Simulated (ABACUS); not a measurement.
**Electronic-structure run, with input and output: CsI**

System: CsI (Pm-3m, 2 atoms in the cell).
Method: Kohn-Sham DFT of a periodic cell, TASK, SG15 ONCV 1.2 PBE, no spin polarisation (ABACUS 3.10.1).

The structure derives from an entry of the Crystallography Open Database. It belongs to a series of runs on one base structure; here: bands on the converged density.

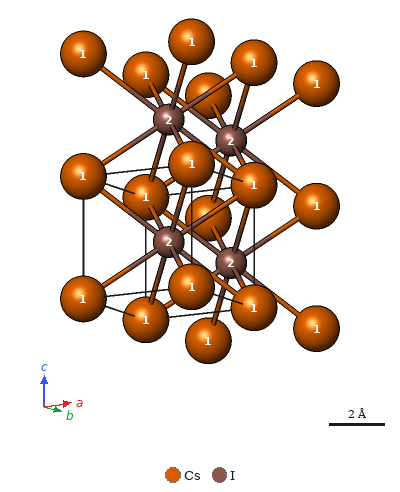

**Figure 1.** The input geometry (ball-and-stick view of the cell of the calculation, repeated 1 × 2 × 2, seen at an oblique angle; atoms are numbered from 1 in the order of the input).

Results in brief:

```csv
quantity,value
outcome,converged
space group (tolerance 0.01 Å),Pm-3m (221)
electrons treated,26
Fermi energy of the self-consistent step,9.845 eV
gap on the band path,7.23 eV
hardware,"4 threads of Intel Xeon (Granite Rapids), 16 GiB of memory available, shared host"
wall time,49 s (CPU time 3.3 min)
peak memory,0.72 GiB
```

The input:
```
INPUT_PARAMETERS
suffix              CsI
calculation         nscf
basis_type          pw
pseudo_dir          ./
symmetry            -1
dft_functional      MGGA_X_TASK+LDA_C_PW
ecutwfc             82.0
pseudo_rcut         10
nspin               1
nbands              23
ks_solver           dav
smearing_method     fd
smearing_sigma      0.00367493
scf_thr             1e-08
scf_nmax            100
mixing_type         broyden
mixing_beta         0.7
mixing_tau          1
init_chg            file
pw_diag_thr         1e-07
out_band            1
kpar                4
```

File STRU:
```
ATOMIC_SPECIES
Cs 132.9055 Cs_ONCV_PBE-1.2.upf
I 126.9045 I_ONCV_PBE-1.2.upf

LATTICE_CONSTANT
1.8897261246

LATTICE_VECTORS
4.5667000000 0.0000000000 0.0000000000
0.0000000000 4.5667000000 0.0000000000
0.0000000000 0.0000000000 4.5667000000

ATOMIC_POSITIONS
Cartesian

Cs
0.0
1
0.0000000000 0.0000000000 0.0000000000 1 1 1

I
0.0
1
2.2833500000 2.2833500000 2.2833500000 1 1 1
```

File KPT:
```
K_POINTS
8
Line
0.00000000 0.00000000 0.00000000 10 // G
0.00000000 0.50000000 0.00000000 10 // X
0.50000000 0.50000000 0.00000000 10 // M
0.00000000 0.00000000 0.00000000 10 // G
0.50000000 0.50000000 0.50000000 10 // R
0.00000000 0.50000000 0.00000000 1 // X
0.50000000 0.50000000 0.00000000 10 // M
0.50000000 0.50000000 0.50000000 1 // R
```

Launched with:
```bash
OMP_NUM_THREADS=1 mpirun -np 4 abacus > log
```

Log:
```
ABACUS v3.10.1

               Atomic-orbital Based Ab-initio Computation at UStc

 ------------------------------------------------------------------------------------

 READING GENERAL INFORMATION
                           global_out_dir = OUT.CsI/
                           global_in_card = INPUT
                               pseudo_dir = ./
                              orbital_dir =
                                    DSIZE = 4
                                    GSIZE = 1

 READING UNITCELL INFORMATION
                                    ntype = 2
                  lattice constant (Bohr) = 1.88973
              lattice constant (Angstrom) = 1

 READING ATOM TYPE 1
                               atom label = Cs
                      L=0, number of zeta = 1
                      L=1, number of zeta = 1
                      L=2, number of zeta = 1
             number of atom for this type = 1

 READING ATOM TYPE 2
                               atom label = I
                      L=0, number of zeta = 1
                      L=1, number of zeta = 1
                      L=2, number of zeta = 1
             number of atom for this type = 1

                        TOTAL ATOM NUMBER = 2
CARTESIAN COORDINATES ( UNIT =       1.889726124600 Bohr ).
    atom                   x                   y                   z     mag                  vx                  vy                  vz
tauc_Cs1            0.0000000000        0.0000000000        0.0000000000  0.0000        0.0000000000        0.0000000000        0.0000000000
tauc_I1            2.2833500000        2.2833500000        2.2833500000  0.0000        0.0000000000        0.0000000000        0.0000000000

                          Volume (Bohr^3) = 642.694
                             Volume (A^3) = 95.2373

 Lattice vectors: (Cartesian coordinate: in unit of a_0)
              +4.5667                  +0                  +0
                   +0             +4.5667                  +0
                   +0                  +0             +4.5667
 Reciprocal vectors: (Cartesian coordinate: in unit of 2 pi/a_0)
            +0.218977                  -0                  +0
                   -0           +0.218977                  -0
                   +0                  -0           +0.218977
 The esolver type has been set to : ksdft_pw

                PAO radial cut off (Bohr) = 10

 Read in pseudopotential file is Cs_ONCV_PBE-1.2.upf
                     pseudopotential type = NC
          exchange-correlation functional = PBE
                 nonlocal core correction = 0
                        valence electrons = 9
                                     lmax = 2
                           number of zeta = 0
                     number of projectors = 6
                           L of projector = 0
                           L of projector = 0
                           L of projector = 1
                           L of projector = 1
                           L of projector = 2
                           L of projector = 2
 XC functional updated to : MGGA_X_TASK+LDA_C_PW
          exchange-correlation functional = MGGA_X_TASK+LDA_C_PW
                PAO radial cut off (Bohr) = 10

 Read in pseudopotential file is I_ONCV_PBE-1.2.upf
                     pseudopotential type = NC
          exchange-correlation functional = PBE
                 nonlocal core correction = 0
                        valence electrons = 17
                                     lmax = 2
                           number of zeta = 0
                     number of projectors = 6
                           L of projector = 0
                           L of projector = 0
                           L of projector = 1
                           L of projector = 1
                           L of projector = 2
                           L of projector = 2
 XC functional updated to : MGGA_X_TASK+LDA_C_PW
          exchange-correlation functional = MGGA_X_TASK+LDA_C_PW
     initial pseudo atomic orbital number = 0

 SETUP THE ELECTRONS NUMBER
            electron number of element Cs = 9
      total electron number of element Cs = 9
             electron number of element I = 17
       total electron number of element I = 17
            AUTOSET number of electrons:  = 26
                           occupied bands = 13
                                   NBANDS = 23
                                   NLOCAL = 18

%%%%%%%%%%%%%%%%%%%%%%%%%%%%%%%%%%%%%%%%%%%%%%%%%%%%%%%%%%%%%%%%%%%%%%%%%%%%%%%%%%%%%%%%%%%%%%%%%%%%%%%%%%
 Warning: the number of valence electrons in pseudopotential > 1 for Cs: [Xe] 6s1
 Warning: the number of valence electrons in pseudopotential > 7 for I: [Kr] 4d10 5s2 5p5
 Pseudopotentials with additional electrons can yield (more) accurate outcomes, but may be less efficient.
 If you're confident that your chosen pseudopotential is appropriate, you can safely ignore this warning.
%%%%%%%%%%%%%%%%%%%%%%%%%%%%%%%%%%%%%%%%%%%%%%%%%%%%%%%%%%%%%%%%%%%%%%%%%%%%%%%%%%%%%%%%%%%%%%%%%%%%%%%%%%

 SETUP THE PLANE WAVE BASIS
 energy cutoff for charge/potential (unit:Ry) = 328
            fft grid for charge/potential = [ 50, 50, 50 ]
                        fft grid division = [ 1, 1, 1 ]
        big fft grid for charge/potential = [ 50, 50, 50 ]
                                     nbxx = 125000
                                     nrxx = 125000

 SETUP PLANE WAVES FOR CHARGE/POTENTIAL
                    number of plane waves = 64373
                         number of sticks = 1941

 PARALLEL PW FOR CHARGE/POTENTIAL
     PROC   COLUMNS(POT)             PW
        1           1941          64373
 --------------- sum -------------------
        1           1941          64373
                            number of |g| = 518
                                  max |g| = 29.6335
                                  min |g| = 0

----------- Double Check Mixing Parameters Begin ------------
mixing_type: broyden
mixing_beta: 0.7
mixing_gg0: 1
mixing_gg0_min: 0.1
mixing_ndim: 8
----------- Double Check Mixing Parameters End ------------

 SETUP K-POINTS
                                    nspin = 1
                                   nkstot = 62
K-POINTS DIRECT COORDINATES
 KPOINTS    DIRECT_X    DIRECT_Y    DIRECT_Z  WEIGHT
       1  0.00000000  0.00000000  0.00000000  1.0000
       2  0.00000000  0.05000000  0.00000000  1.0000
       3  0.00000000  0.10000000  0.00000000  1.0000
       4  0.00000000  0.15000000  0.00000000  1.0000
       5  0.00000000  0.20000000  0.00000000  1.0000
       6  0.00000000  0.25000000  0.00000000  1.0000
       7  0.00000000  0.30000000  0.00000000  1.0000
       8  0.00000000  0.35000000  0.00000000  1.0000
       9  0.00000000  0.40000000  0.00000000  1.0000
      10  0.00000000  0.45000000  0.00000000  1.0000
      11  0.00000000  0.50000000  0.00000000  1.0000
      12  0.05000000  0.50000000  0.00000000  1.0000
      13  0.10000000  0.50000000  0.00000000  1.0000
      14  0.15000000  0.50000000  0.00000000  1.0000
      15  0.20000000  0.50000000  0.00000000  1.0000
      16  0.25000000  0.50000000  0.00000000  1.0000
      17  0.30000000  0.50000000  0.00000000  1.0000
      18  0.35000000  0.50000000  0.00000000  1.0000
      19  0.40000000  0.50000000  0.00000000  1.0000
      20  0.45000000  0.50000000  0.00000000  1.0000
      21  0.50000000  0.50000000  0.00000000  1.0000
      22  0.45000000  0.45000000  0.00000000  1.0000
      23  0.40000000  0.40000000  0.00000000  1.0000
      24  0.35000000  0.35000000  0.00000000  1.0000
      25  0.30000000  0.30000000  0.00000000  1.0000
      26  0.25000000  0.25000000  0.00000000  1.0000
      27  0.20000000  0.20000000  0.00000000  1.0000
      28  0.15000000  0.15000000  0.00000000  1.0000
      29  0.10000000  0.10000000  0.00000000  1.0000
      30  0.05000000  0.05000000  0.00000000  1.0000
[... 32 further k points ...]

           k-point number in this process = 16
       minimum distributed K point number = 15

[... K-POINTS CARTESIAN COORDINATES: 16 rows ...]

[... K-POINTS DIRECT COORDINATES: 16 rows ...]

 SETUP PLANE WAVES FOR WAVE FUNCTIONS
     energy cutoff for wavefunc (unit:Ry) = 82
              fft grid for wave functions = [ 50, 50, 50 ]
                    number of plane waves = 9093
                         number of sticks = 517

 PARALLEL PW FOR WAVE FUNCTIONS
     PROC   COLUMNS(POT)             PW
        1            517           9093
 --------------- sum -------------------
        1            517           9093

 SETUP NONLOCAL PSEUDOPOTENTIALS IN PLANE WAVE BASIS
 Cs non-local projectors:
 projector 1 L=0
 projector 2 L=0
 projector 3 L=1
 projector 4 L=1
 projector 5 L=2
 projector 6 L=2
 I non-local projectors:
 projector 1 L=0
 projector 2 L=0
 projector 3 L=1
 projector 4 L=1
 projector 5 L=2
 projector 6 L=2
      TOTAL NUMBER OF NONLOCAL PROJECTORS = 36

 Init Non-Local PseudoPotential table :
 Init Non-Local-Pseudopotential done.

                                     npwx = 8137

 -------------------------------------------
 NONSELF-CONSISTENT
 -------------------------------------------
                                 init_chg = file
 try to read charge from file
 Read in the charge density: OUT.CsI//CsI-CHARGE-DENSITY.restart
 try to read kinetic energy density from file
 Read in the kinetic energy density: OUT.CsI//CsI-TAU-DENSITY.restart

 PW ALGORITHM --------------- ION=   1  ELEC=   1--------------------------------

 k(1/62) Iter steps (avg)=33 threshold=1e-07

 k(2/62) Iter steps (avg)=35 threshold=1e-07
 k(3/62) Iter steps (avg)=27 threshold=1e-07
 k(4/62) Iter steps (avg)=26 threshold=1e-07
 k(5/62) Iter steps (avg)=23 threshold=1e-07
 k(6/62) Iter steps (avg)=24 threshold=1e-07
 k(7/62) Iter steps (avg)=21 threshold=1e-07
 k(8/62) Iter steps (avg)=21 threshold=1e-07
 k(9/62) Iter steps (avg)=20 threshold=1e-07
 k(10/62) Iter steps (avg)=20 threshold=1e-07
 k(11/62) Iter steps (avg)=20 threshold=1e-07
 k(12/62) Iter steps (avg)=20 threshold=1e-07
 k(13/62) Iter steps (avg)=20 threshold=1e-07
 k(14/62) Iter steps (avg)=22 threshold=1e-07
 k(15/62) Iter steps (avg)=22 threshold=1e-07
 k(16/62) Iter steps (avg)=22 threshold=1e-07
[... levels at 16 k points of this process ...]

 Density error is 0.00000000000
                          Error Threshold = 1.00000000000e-07
----------------------------------------------------------
     Energy           Rydberg                 eV
----------------------------------------------------------
 E_KohnSham     -235.5203024200      -3204.4181075953
 E_KS(sigma->0) -235.5203024200      -3204.4181075953
 E_Harris       -235.5203024200      -3204.4181075953
 E_band         -26.8300506601       -365.0415666066
 E_one_elec     -129.6248075244      -1763.6359844855
 E_Hartree      66.8872758672        910.0480754921
 E_xc           -22.6992660200       -308.8393582904
 E_Ewald        -150.0835047428      -2041.9908403115
 E_entropy(-TS) 0.0000000000         0.0000000000
 E_descf        0.0000000000         0.0000000000
 E_exx          0.0000000000         0.0000000000
 E_Fermi        0.7346371585         9.9952513179
----------------------------------------------------------

 charge density convergence is achieved
 final etot is -3204.4181076 eV
 EFERMI = 9.9952513179 eV

 STATE ENERGY(eV) AND OCCUPATIONS    NSPIN == 1
 1/16 kpoint (Cartesian) = 0.0000 0.0000 0.0000 (8121 pws)
       1       -32.3621      0.0322581
       2       -32.3621      0.0322581
       3       -32.3621      0.0322581
       4       -32.3565      0.0322581
       5       -32.3565      0.0322581
       6       -17.8006      0.0322581
       7       -7.50516      0.0322581
       8       -2.98182      0.0322581
       9       -2.98182      0.0322581
      10       -2.98182      0.0322581
      11        5.07949      0.0322581
      12        5.07949      0.0322581
      13        5.07949      0.0322581
      14        12.3671    8.07251e-23
      15        12.3671    8.07251e-23
      16        13.6014    1.53494e-33
      17        15.9038    1.54047e-53
      18        15.9038    1.54046e-53
      19        15.9038    1.54046e-53
      20        19.4571    2.10923e-84
      21        19.4571    2.10923e-84
      22        23.7317        0.00000
      23        23.7317        0.00000

 2/16 kpoint (Cartesian) = 0.0000 0.010949 0.0000 (8137 pws)
       1       -32.3621      0.0322581
       2       -32.3621      0.0322581
       3       -32.3621      0.0322581
       4       -32.3565      0.0322581
       5       -32.3564      0.0322581
       6       -17.7999      0.0322581
       7       -7.50535      0.0322581
       8       -2.98506      0.0322581
       9       -2.98032      0.0322581
      10       -2.98032      0.0322581
      11        5.04391      0.0322581
      12        5.07636      0.0322581
      13        5.07636      0.0322581
      14        12.3805    6.18038e-23
      15        12.4190    2.85649e-23
      16        13.6589    4.85648e-34
      17        15.9013    1.61998e-53
      18        15.9013    1.61998e-53
      19        15.9124    1.29708e-53
      20        19.3568    1.56676e-83
      21        19.4931    1.02628e-84
      22        23.3748        0.00000
      23        23.3748        0.00000

 3/16 kpoint (Cartesian) = 0.0000 0.021898 0.0000 (8133 pws)
       1       -32.3621      0.0322581
       2       -32.3621      0.0322581
       3       -32.3621      0.0322581
       4       -32.3565      0.0322581
       5       -32.3563      0.0322581
       6       -17.7976      0.0322581
       7       -7.50593      0.0322581
       8       -2.99427      0.0322581
       9       -2.97594      0.0322581
      10       -2.97594      0.0322581
      11        4.94280      0.0322581
      12        5.06724      0.0322581
      13        5.06724      0.0322581
      14        12.4200    2.80443e-23
      15        12.5713    1.35850e-24
      16        13.8261    1.71628e-35
      17        15.8952    1.82936e-53
      18        15.8952    1.82935e-53
      19        15.9377    7.82548e-54
      20        19.0898    3.27186e-81
      21        19.5994    1.22482e-85
      22        22.7402        0.00000
      23        22.7402        0.00000

 4/16 kpoint (Cartesian) = 0.0000 0.032846 0.0000 (8085 pws)
       1       -32.3621      0.0322581
       2       -32.3621      0.0322581
       3       -32.3621      0.0322581
       4       -32.3564      0.0322581
       5       -32.3562      0.0322581
       6       -17.7940      0.0322581
       7       -7.50695      0.0322581
       8       -3.00813      0.0322581
       9       -2.96910      0.0322581
      10       -2.96910      0.0322581
      11        4.79120      0.0322581
      12        5.05297      0.0322581
      13        5.05297      0.0322581
      14        12.4840    7.79380e-24
      15        12.8144    1.05225e-26
      16        14.0877    9.16983e-38
      17        15.8894    2.05523e-53
      18        15.8894    2.05523e-53
      19        15.9779    3.49668e-54
      20        18.7238    4.93473e-78
      21        19.7683    4.17902e-87
      22        22.1068        0.00000
      23        22.1068        0.00000

 5/16 kpoint (Cartesian) = 0.0000 0.043795 0.0000 (8101 pws)
       1       -32.3622      0.0322581
       2       -32.3622      0.0322581
       3       -32.3621      0.0322581
       4       -32.3564      0.0322581
       5       -32.3560      0.0322581
       6       -17.7895      0.0322581
       7       -7.50841      0.0322581
       8       -3.02476      0.0322581
       9       -2.96045      0.0322581
      10       -2.96045      0.0322581
      11        4.60912      0.0322581
      12        5.03488      0.0322581
      13        5.03488      0.0322581
      14        12.5694    1.41200e-24
      15        13.1331    1.79291e-29
      16        14.4226    1.13093e-40
      17        15.8884    2.09429e-53
      18        15.8884    2.09428e-53
      19        16.0304    1.22568e-54
      20        18.3178    1.65888e-74
      21        19.9769    6.44608e-89
      22        21.5181        0.00000
      23        21.5181        0.00000

 6/16 kpoint (Cartesian) = 0.0000 0.054744 0.0000 (8069 pws)
       1       -32.3622      0.0322581
       2       -32.3622      0.0322581
       3       -32.3621      0.0322581
       4       -32.3564      0.0322581
       5       -32.3558      0.0322581
       6       -17.7845      0.0322581
       7       -7.51025      0.0322581
       8       -3.04207      0.0322581
       9       -2.95082      0.0322581
      10       -2.95082      0.0322581
      11        4.41729      0.0322581
      12        5.01468      0.0322581
      13        5.01468      0.0322581
      14        12.6714    1.83586e-25
      15        13.5067    1.02070e-32
      16        14.8090    4.97864e-44
      17        15.8961    1.79671e-53
      18        15.8961    1.79671e-53
      19        16.0909    3.65461e-55
      20        17.9122    5.53403e-71
      21        20.1602        0.00000
      22        20.9892        0.00000
      23        20.9892        0.00000

[... levels at 10 further k points ...]

 --------------------------------------------
 !FINAL_ETOT_IS -3204.418107595294 eV
 --------------------------------------------

 Output bands in file: OUT.CsI/BANDS_1.dat
```

Standard output:
```
ABACUS v3.10.1

               Atomic-orbital Based Ab-initio Computation at UStc

 dft_functional readin is: MGGA_X_TASK+LDA_C_PW
 dft_functional in pseudopot file is: PBE
 Please make sure this is what you need
 dft_functional readin is: MGGA_X_TASK+LDA_C_PW
 dft_functional in pseudopot file is: PBE
 Please make sure this is what you need

%%%%%%%%%%%%%%%%%%%%%%%%%%%%%%%%%%%%%%%%%%%%%%%%%%%%%%%%%%%%%%%%%%%%%%%%%%%%%%%%%%%%%%%%%%%%%%%%%%%%%%%%%
 Warning: the number of valence electrons in pseudopotential > 1 for Cs: [Xe] 6s1
 Warning: the number of valence electrons in pseudopotential > 7 for I: [Kr] 4d10 5s2 5p5
 Pseudopotentials with additional electrons can yield (more) accurate outcomes, but may be less efficient.
 If you're confident that your chosen pseudopotential is appropriate, you can safely ignore this warning.
%%%%%%%%%%%%%%%%%%%%%%%%%%%%%%%%%%%%%%%%%%%%%%%%%%%%%%%%%%%%%%%%%%%%%%%%%%%%%%%%%%%%%%%%%%%%%%%%%%%%%%%%%

 UNIFORM GRID DIM        : 50 * 50 * 50
 UNIFORM GRID DIM(BIG)   : 50 * 50 * 50
func,idMGGA_X_TASK 707
func,idLDA_C_PW 12
 ---------------------------------------------------------
 ---------------------------------------------------------
 SPIN    KPOINTS         PROCESSORS  THREADS
 1       62              4           4
 ---------------------------------------------------------
 Use plane wave basis
 ---------------------------------------------------------
 ELEMENT NATOM       XC
 Cs      1
 I       1
 ---------------------------------------------------------
 Initial plane wave basis and FFT box
 ---------------------------------------------------------
 -------------------------------------------
 NONSELF-CONSISTENT :
 -------------------------------------------
 START CHARGE      : file
 ITER       ETOT/eV          EDIFF/eV         DRHO         DKIN     TIME/s
 DA1     -3.20441811e+03   0.00000000e+00   0.0000e+00   0.0000e+00  48.79
```
